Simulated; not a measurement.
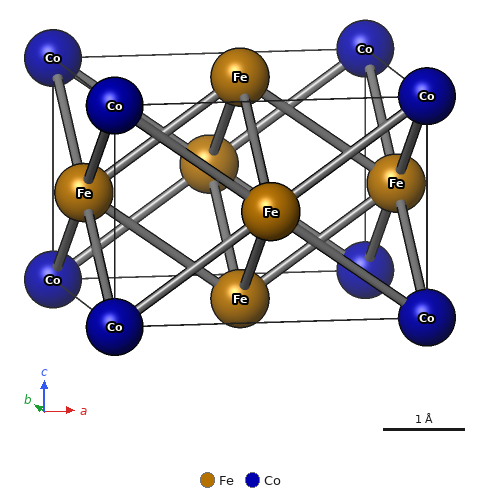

Phonons of solid Fe$_{3}$Co, space group P4/mmm (No. 123), at the zone centre. Style: ball-and-stick. Shown: the cell of the calculation, slightly off an axis.

These are results of DFT PBEsol, scalar-relativistic, plane waves, PAW, not measurements.

The input:
```yaml
crystal:
  lattice:
    - [3.9665252712, 0.0, 0.0]
    - [0.0, 3.9665252712, 0.0]
    - [0.0, 0.0, 2.7926961255]
  atoms:
    - { symbol: Fe, position: [0.5, 0.5, 0.0], spin: 2.49 }
    - { symbol: Fe, position: [0.5, 0.0, 0.5], spin: 2.8 }
    - { symbol: Fe, position: [0.0, 0.5, 0.5], spin: 2.8 }
    - { symbol: Co, position: [0.0, 0.0, 0.0], spin: 1.97 }
basis:
  ecutwfc: 420
kpoints:
  mp_grid: { grid: [10, 10, 16] }
hamiltonian:
  xc: pbesol
scf:
  occupations: { method: gaussian, width: 0.2 }
output:
  eigenvalues: true
  populations: true
magnetization:
  spin_polarized: true
phonons:
  method: dfpt
  eigenvectors: true
```

Run as
```bash
dft run input.yaml --threads 2 --pin off --max-ram 6144MiB --backend cpu --events-out ev --progress --plain --runs-dir out
```

The frequencies depend somewhat on the k-mesh and the smearing.

Question: Give the spectrum at this point.

Answer: The calculation's cell holds 4 atoms, so there are 9 optical modes, in 6 levels. The optical modes span 3E_u + B₂u + 2A₂u. No level is unstable.

| level | symmetry | frequency (cm⁻¹) | activity |
| --- | --- | --- | --- |
| 1 | E_u | 180 | infrared-active |
| 2 | B₂u | 208 | silent |
| 3 | A₂u | 210 | infrared-active |
| 4 | E_u | 281 | infrared-active |
| 5 | A₂u | 286 | infrared-active |
| 6 | E_u | 327 | infrared-active |

In this calculation the crystal has no gap, so free carriers would screen its infrared response.

The modes drawn as arrows (one member of each degenerate set):

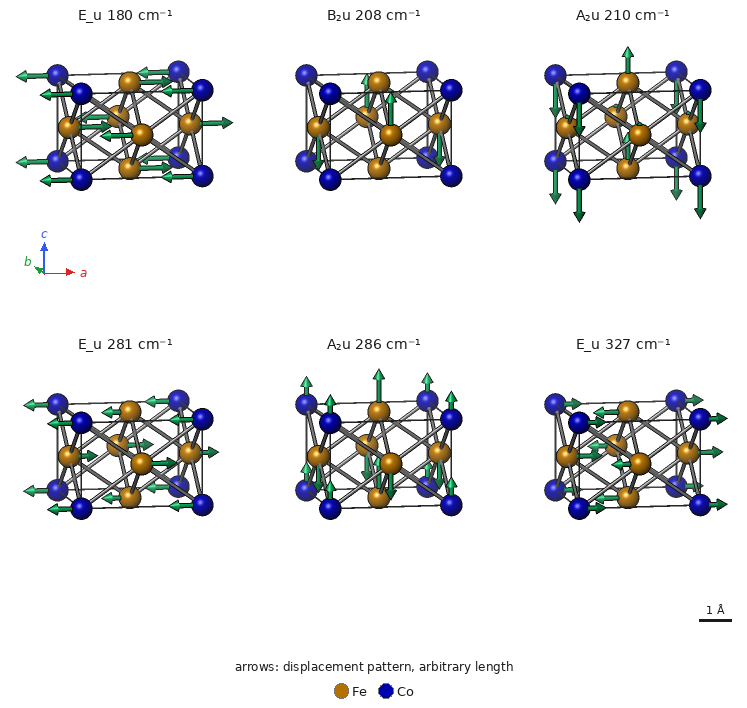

Time and hardware: the PBEsol phonon run behind this took 9.3 min of wall time on 2 threads of Arm Neoverse V2, with a peak memory of 3.3 GiB. The host was shared, and the program was a development build.
